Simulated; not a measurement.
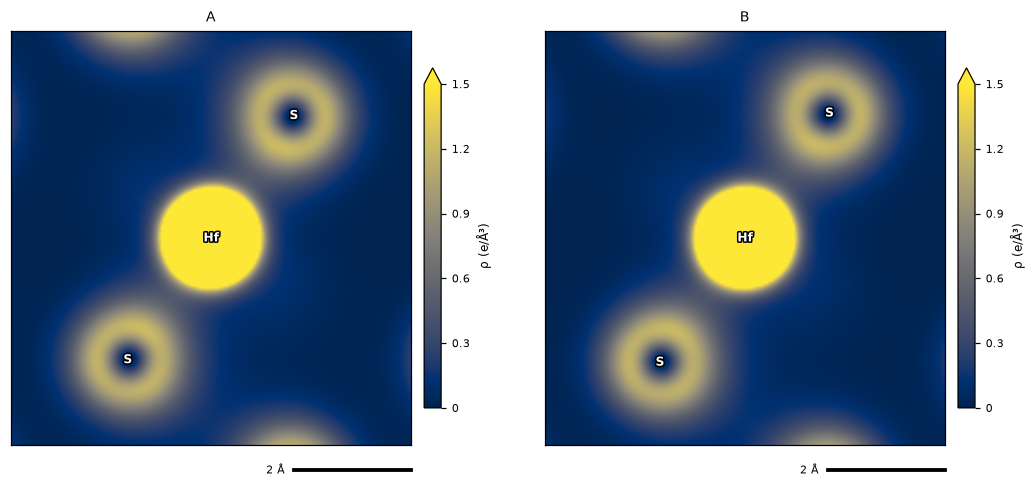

HfS2. The valence charge density (pseudo) of two cells that differ in size, on the (110) plane of each (indices in the axes of the calculation cell), at one length scale and on one colour scale: B has 24.1 Å³ an atom and A 22.7.

Level of theory: Kohn-Sham DFT of a periodic cell, LDA, built-in PAW.

The density is the valence pseudo-density of a PAW calculation; it isn't the true density close to the nuclei.

The larger cell:

```
Hf S
1.0
     3.68756    0.00000    0.00000
    -1.84378    3.19352    0.00000
     0.00000    0.00000    6.13525
Hf S
1 2
Direct
  0.00000 0.00000 0.00000
  0.33333 0.66667 0.23605
  0.66667 0.33333 0.76395
```

The smaller cell: a = 3.615 Å, b = 3.615 Å, c = 6.015 Å, α = 90.00°, β = 90.00°, γ = 120.00°.

### What changes from the larger cell to the smaller?

From the larger cell to the smaller, Hf–S goes from 2.57 to 2.52 Å, and the density at its midpoint from 0.44 to 0.48 e/Å³; the pressure goes from −7 to −2.1 GPa; the Kohn–Sham gap goes from 1.1 eV to 1.0 eV.

Cost: two timed runs behind this (LDA single point; inputs of 3 atoms) took 2 s of wall time each, on 2 threads of Intel Xeon Platinum 8488C (Sapphire Rapids). The hosts were shared, so the times are rough. The program was a development build.
